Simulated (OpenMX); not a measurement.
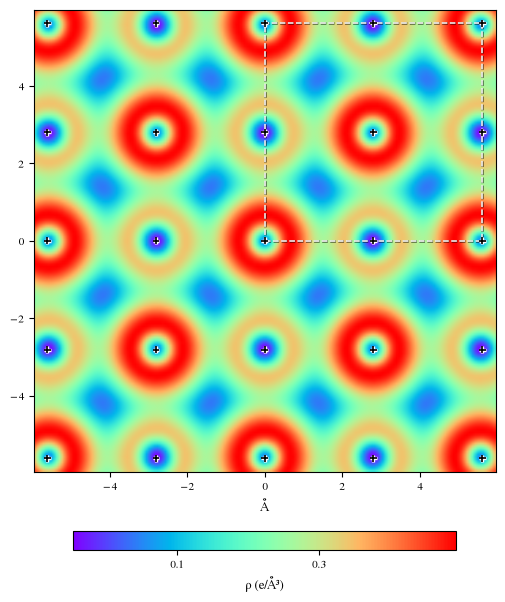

The valence electron density on a plane through atoms (crosses mark nuclei in the plane).

All numbers below come from Kohn-Sham DFT of a periodic cell, PBE with D4, OpenMX 2013 PBE set (OpenMX).

Candidates:
A. Sr, a = 6.08 Å, b = 6.08 Å, c = 6.08 Å, α = 90.00°, β = 90.00°, γ = 90.00°. Space group Fm-3m; spin-polarised.
B. GeSe, a = 5.62 Å, b = 5.62 Å, c = 5.62 Å, α = 90.00°, β = 90.00°, γ = 90.00°. Space group Fm-3m; a cell that goes back to a database of computed crystals (as listed there, or changed since), not necessarily the ambient phase; spin-polarised.

**Which system is this?**

Candidate B: GeSe on the (001) plane of the conventional cell, which holds Se and Ge. Ge–Se (2.81 Å): ρ is about 0.26 e/Å³ halfway.

Of two timed runs behind this, the shorter needed 2.3 min of wall time and the longer 2.5 min, on one thread of Arm Neoverse V1 or Intel Xeon 6975P-C (Granite Rapids). The hosts were shared with other jobs, which can slow a run.
